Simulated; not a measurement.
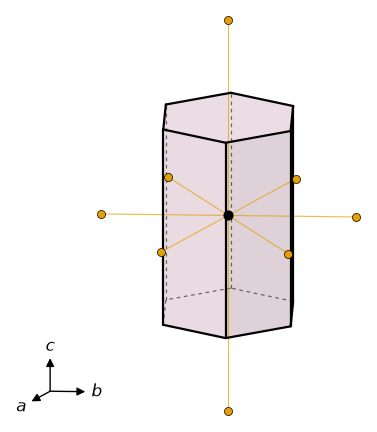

For ZrSe2, a calculation's input that goes back to an entry of the Crystallography Open Database (an earlier step may have relaxed or displaced it): the Wigner–Seitz cell of the crystal's lattice, with lines to the lattice points that define its faces. All values are computed from the atomic coordinates in the standard setting (tolerance 0.002 Å).

a = 3.798 Å, b = 3.798 Å, c = 6.192 Å, α = 90.00°, β = 90.00°, γ = 120.00°; lattice centring P.

**Which of Fedorov's five parallelohedra is it?**

A hexagonal prism: 8 faces (6 with 4 edges, 2 with 6 edges), 18 edges, 12 vertices. Its volume is that of the primitive cell, 77.4 Å³.

**Which lattice vectors do the faces bisect?**

| example | length (Å) | faces | edges of each | area (Å²) |
| --- | --- | --- | --- | --- |
| a + b | 3.80 | 6 | 4 | 13.6 |
| c | 6.19 | 2 | 6 | 12.5 |

Time and hardware: the PBEsol single point behind this (3 atoms in its input) took 13 s on one thread (processor not recorded). The program was a development build.
